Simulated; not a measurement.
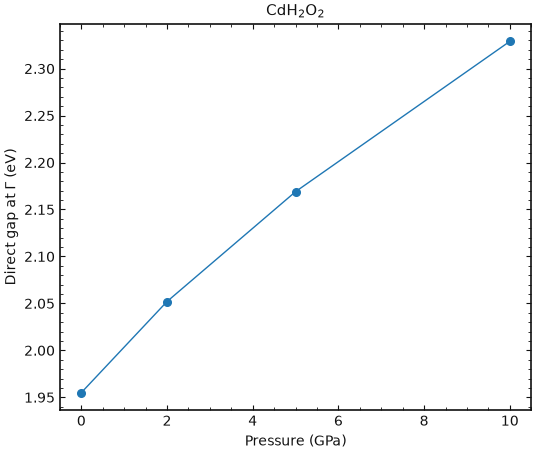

Direct gap at Γ.

System: CdH2O2, space group P-3m1, 5 atoms in the cell. Cell and atoms are relaxed at each pressure; at 0 GPa, a = 3.576 Å, c = 4.823 Å (hexagonal axes). PBE, built-in PAW, no spin polarisation, no spin-orbit coupling, 7×7×5 k mesh, 420 eV cutoff.

> How does this gap move from 0 GPa to 10 GPa?

Γ rises by 0.38 eV.

> What is the pressure coefficient?

A straight line through the points has a slope of +37 at Γ (meV per GPa).

The values:
| pressure | Γ (eV) | volume (Å³/atom) |
| --- | --- | --- |
| 0 GPa | 1.95 | 10.68 |
| 2 GPa | 2.05 | 10.08 |
| 5 GPa | 2.17 | 9.53 |
| 10 GPa | 2.33 | 8.94 |

The smallest gap over all k points computed is 1.71, 1.72, 1.74 and 1.77 eV in turn; it lies up to 0.56 eV under the lowest value plotted. LDA, GGA and most meta-GGA functionals understate gaps. The cell comes from a database of computed structures, and whether it is the stable form of this composition wasn't checked. The mesh misses K and H, where a smaller gap can lie.

Run times: 4 timed runs behind this (PBE cell relaxation; inputs of 5 atoms) needed 8.8 to 14 s of wall time each, on 2 threads of Arm Neoverse V2. Launch command: `dft run input.yaml --threads 2 --pin off --max-ram 5632MiB --backend cpu --events-out ev --progress --plain --runs-dir out`. The hosts were shared, and the program was a development build.
